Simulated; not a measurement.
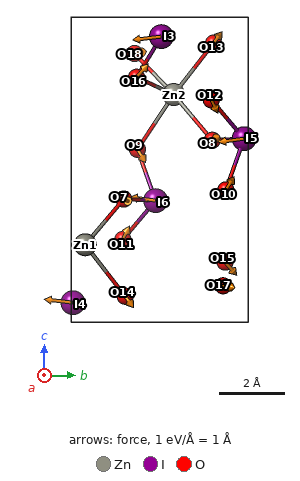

Starting geometry of crystalline ZnI2O6 (built on the database structure type) with the computed forces as orange arrows. The picture is a ball-and-stick view of the cell of the calculation, seen along the a axis.

All numbers below come from DFT, r2SCAN, plane waves, PAW. Set-up: plane-wave cutoff 500 eV; k-point mesh 4 × 4 × 4; occupations fermi dirac; smearing width 0.02 eV; no spin polarisation; cell and atoms relaxed; force threshold 0.005 eV/Å.

Is this structure relaxed? If not, where do the atoms go?

It isn't relaxed: the largest force vector, on I atoms, is 0.91 eV/Å. The final displacements have little in common with the starting forces (cosine between the two patterns −0.03). After 9 accepted moves (10 points after the start) the energy has fallen by 0.220 eV per cell of the calculation. The largest force component goes from 0.91 to 0.0014 eV/Å. Pressure: −4.89 GPa at the start and 0.01 GPa at the end. At 1 point the geometry stayed and the basis and grid were re-selected for the new cell (energy shift of 8.8 meV per cell of the calculation at most each time). The largest moves relative to the cell, 0.097 Å, are those of O7 and O8. O7 goes roughly along [−1 2 −1]. By element the largest moves are O 0.097 Å, I 0.088 Å, Zn 0.024 Å. Cell: a 5.557 → 5.494 Å (−1.1 %), b 5.457 → 5.173 Å (−5.2 %), c 9.404 → 9.419 Å (+0.2 %). Volume −6.1 %. Among the contacts that change: Zn1–O7 2.201 → 2.153 Å, Zn1–O11 2.158 → 2.110 Å, Zn1–O14 2.114 → 2.081 Å, Zn1–O15 2.097 → 2.064 Å. Among the angles between lasting bonds that change: Zn2–O8–I5 137.1° → 140.6°, Zn2–O13–I4 147.0° → 150.4°, O13–Zn2–O18 93.4° → 90.8°. The space group stays P2_1 (No. 4). The run took 85 s on 1 × NVIDIA H100 80GB HBM3 with 4 threads of AMD EPYC 7R13 Processor (Zen 3), with other jobs on the host, peak memory 1.6 GiB.
